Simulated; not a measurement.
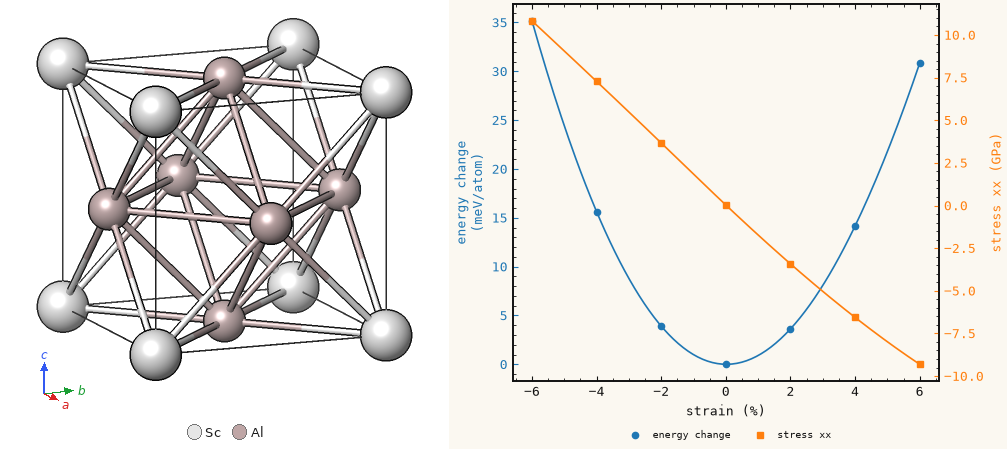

Plotted: energy change and stress xx against strain for ScAl₃, space group Pm-3m (No. 221). The cell is drawn beside the plot.

Structure:
```xyz
4
Lattice="4.0713 0.0000 0.0000 0.0000 4.0713 0.0000 0.0000 0.0000 4.0713" Properties=species:S:1:pos:R:3 pbc="T T T"
Sc    0.0000    0.0000    0.0000
Al    2.0356    0.0000    2.0356
Al    0.0000    2.0356    2.0356
Al    2.0356    2.0356    0.0000
```

How it was computed, with an electronic-structure code: energy, stress and cell of a relaxed crystal along a series of strains, atoms and what the cell freedom names relaxed within the symmetry; stress is positive in compression; plane waves with PAW datasets, Γ-centred k mesh; energies extrapolated to zero smearing. Level: PBEsol, no spin polarisation.

```json
{"setting": "wave cutoff", "value": "420 eV"}
{"setting": "k mesh", "value": "14×14×14"}
{"setting": "occupations", "value": "Gaussian"}
{"setting": "smearing width", "value": "0.1 eV"}
{"setting": "strain kind", "value": "uniaxial along a"}
{"setting": "cell freedom", "value": "lengths b and c free, angles held"}
```

Question: Is the starting structure at a minimum along this coordinate?

Answer: Yes: the energy rises on both sides of the starting structure, which is therefore a minimum along this path.

Question: Read off the course of the stress xx.

Answer: It falls from 10.83 GPa at strain −6 % to −9.31 GPa at 6 %, and changes sign near 0 %.

Question: Is there a gap?

Answer: No, the levels on the k mesh show a metal at every point.

Wall times with 4 atoms in the input: PBEsol single point, 4.9 s on one thread of Arm Neoverse V2; PBEsol cell relaxation (6 runs), 42 to 60 s each on one thread of Intel Xeon Platinum 8488C (Sapphire Rapids). Launch command: `dft run input.yaml --threads 1 --pin off --max-ram 2560MiB --backend cpu --events-out ev --progress --plain --runs-dir out`. Each time covers all that its run computed. The hosts were shared, and the program was a development build.
